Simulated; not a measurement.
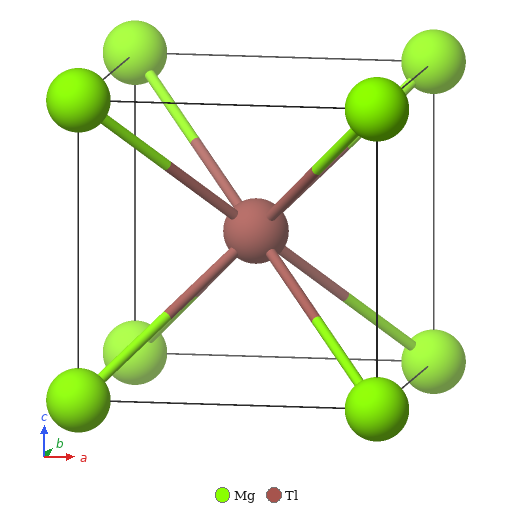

System: MgTl, space group Pm-3m (No. 221). The picture shows the cell.

Structure:
```
CELL_PARAMETERS angstrom
3.63500 0.00000 0.00000
0.00000 3.63500 0.00000
0.00000 0.00000 3.63500
ATOMIC_POSITIONS crystal
Mg 0.00000 0.00000 0.00000
Tl 0.50000 0.50000 0.50000
```

Method: one atom of a crystal moved over a plane, all else fixed, by plane-wave density functional theory with PAW datasets, free energies less that of the undisturbed cell. Level: PBEsol, no spin polarisation.

| setting | value |
| --- | --- |
| wave cutoff | 420 eV |
| k mesh | 14×14×14 |
| occupations | Gaussian |
| smearing width | 0.15 eV |
| k shift | (0, 0, 0) (mesh steps) |
| start | as given |
| moved atom | 2 |
| direction 1 | (0.7071, 0.7071, 0) (Cartesian unit vector) |
| direction 2 | (0, 0, 1) (Cartesian unit vector) |

What does the calculation give for the map of the energy change over displacement d2 and displacement d1? The grid: displacement d2 −0.45, −0.225, 0, 0.225, 0.45 Å; displacement d1 −0.45, −0.225, 0, 0.225, 0.45 Å.

At the origin the energy is lower than all eight neighbouring grid points, so a minimum lies at or close to the given structure. The energy change is least, 0.0000 eV/cell, at displacement d2 of 0 Å and displacement d1 of 0 Å, and largest, 0.4758 eV/cell, at displacement d2 of −0.45 Å and displacement d1 of −0.45 Å (and at equivalent points).

Energy change (eV/cell); rows displacement d1 (Å), columns displacement d2 (Å):
|  | −0.45 | −0.225 | 0 | 0.225 | 0.45 |
| --- | --- | --- | --- | --- | --- |
| −0.45 | 0.4758 | 0.2654 | 0.1942 | 0.2654 | 0.4758 |
| −0.225 | 0.2373 | 0.0935 | 0.0444 | 0.0935 | 0.2373 |
| 0 | 0.1676 | 0.0428 | 0.0000 | 0.0428 | 0.1676 |
| 0.225 | 0.2373 | 0.0935 | 0.0444 | 0.0935 | 0.2373 |
| 0.45 | 0.4758 | 0.2654 | 0.1942 | 0.2654 | 0.4758 |

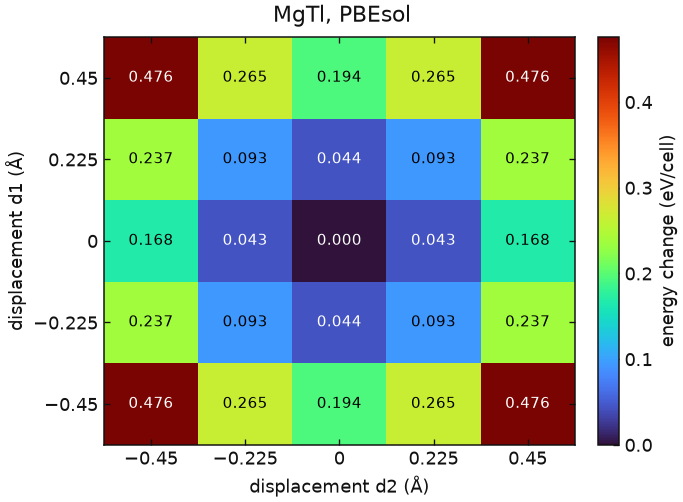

Limits of the calculation: reference crystal is not relaxed.

Time and hardware: 9 of the runs behind this (PBEsol single point; inputs of 2 atoms) took 4.9 to 70 s of wall time each (median 41 s), on one thread of Arm Neoverse V1. Launch command: `dft run input.yaml --threads 1 --pin off --max-ram 2560MiB --backend cpu --events-out ev --progress --plain --runs-dir out`. The hosts were shared, so the times are rough. The program was a development build.
